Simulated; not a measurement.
System: LiNbO3.

```cif
data_structure
_symmetry_space_group_name_H-M 'P 1'
_symmetry_Int_Tables_number 1
_cell_length_a 5.1949
_cell_length_b 5.1949
_cell_length_c 5.5978
_cell_angle_alpha 62.353
_cell_angle_beta 62.353
_cell_angle_gamma 60.000
_cell_volume 110.47
loop_
_atom_site_label
_atom_site_type_symbol
_atom_site_fract_x
_atom_site_fract_y
_atom_site_fract_z
_atom_site_occupancy
Li1 Li 0.31196 0.33879 0.02453 1
Li2 Li 0.62485 0.59802 0.16504 1
Nb1 Nb 0.14921 0.14974 0.56172 1
Nb2 Nb 0.85416 0.85362 0.42818 1
O1 O 0.23527 0.93048 0.26200 1
O2 O 0.93060 0.56249 0.26044 1
O3 O 0.56283 0.24584 0.26463 1
O4 O 0.81835 0.01423 0.73014 1
O5 O 0.01411 0.44705 0.73170 1
O6 O 0.44670 0.80778 0.72751 1
```

Space group P1; not relaxed (largest force 1.5 eV/Å); computed pressure about 3 GPa in this cell; PAW files of the earlier set (soft_1).

Method: DFT PBEsol, scalar-relativistic, plane waves, PAW.

### What can the converged valence pseudo-density and electron localisation function tell about the bonding?

Li–O (2.03 Å): ρ is about 0.31 e/Å³ halfway; the ELF peaks at about 0.85 in the valence shell of O, 0.6 Å from its nucleus, and falls to about 0 next to Li; a largely ionic contact.

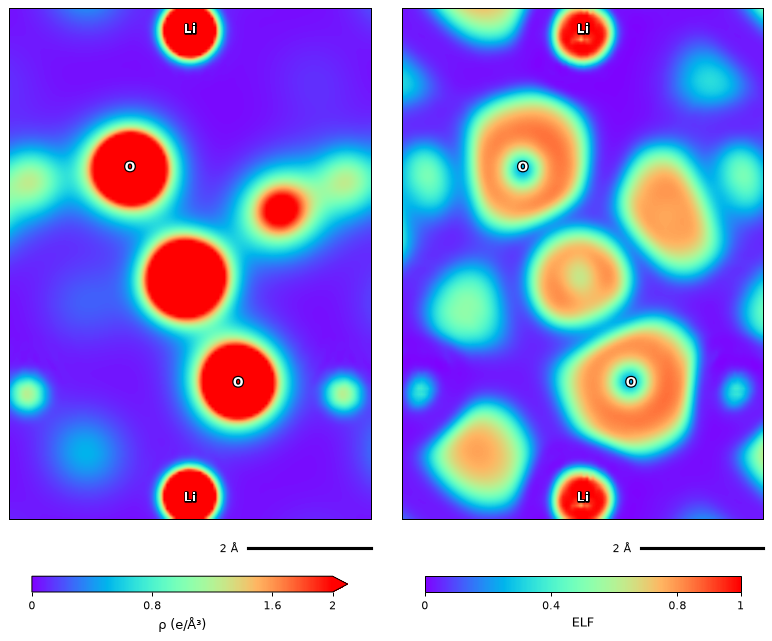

Computed valence pseudo-density and electron localisation function on the (101̄) plane of the conventional cell, in this order. Atoms just off the plane (Li, 0.5 Å away, Nb, 0.4 Å away and O, 0.6 Å away) can leave unmarked features too.

Core electrons are frozen (PAW), and the valence fields are smoothed inside the atomic spheres.

Run time: the PBEsol single point behind this (10 atoms in its input) took 42 s on 4 threads of Arm Neoverse N1, with a peak memory of 0.83 GiB. The command was `dft run input.yaml --threads 4 --pin off --max-ram 8192MiB --backend cpu --events-out ev --progress --plain --runs-dir out`. The host was shared, and the program was a development build.
